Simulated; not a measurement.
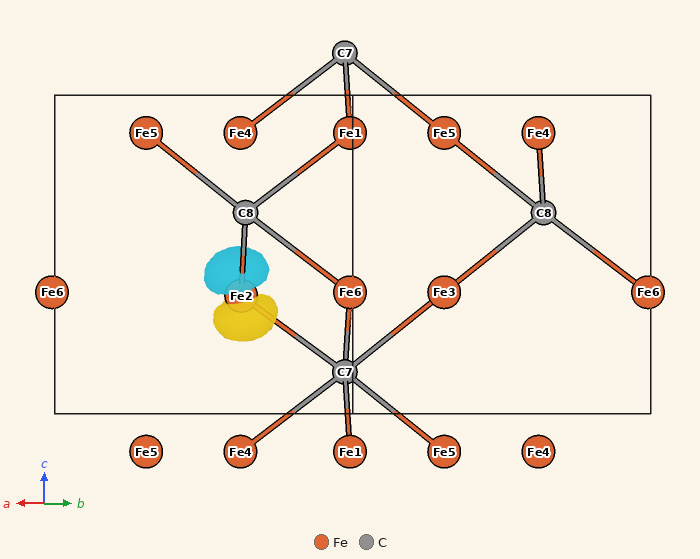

Fe$_{3}$C: one atom of the 8-atom cell (and its periodic copies) was moved a little. Density after less density before, yellow at +1 and cyan at −1 e/Å³, seen along [110]; cell a = 4.66 Å, b = 4.66 Å, c = 4.32 Å, α = 90.00°, β = 90.00°, γ = 120.00°. The lobes lie largely inside the PAW sphere, where the density is a smoothed one.

Space group P6_322; the calculation finds a residual pressure of about −2 GPa at this fixed cell; spin-polarised. Net moment 11.8 μB in the 8-atom cell of the calculation; other magnetic orders weren't tried. The cell comes from a database of computed structures, not from a measurement. Not relaxed before the move (largest force component 0.3 eV/Å).

All numbers below come from DFT PBE, scalar-relativistic, plane waves, PAW.

Question: Find the displaced atom and its direction.

Answer: Fe2 moved towards the yellow lobe, downwards in the picture. In the run the shift was 0.05 Å roughly along [0 0 −1] in the axes of the cell drawn.

Question: How much does the computed force on the atom change?

Answer: The force on it changes by 0.68 eV/Å along the move, against it: a stiffness of about 14 eV/Å² for this sublattice shift.

Cost: of two timed runs behind this (inputs of 8 atoms), the shorter took 3.5 min of wall time and the longer 14 min, on 2 threads of Arm Neoverse N1. Launch command: `dft run input.yaml --threads 2 --pin off --max-ram 4096MiB --backend cpu --events-out ev --progress --plain --runs-dir out`. The hosts were shared, so the times are rough. The program was a development build.
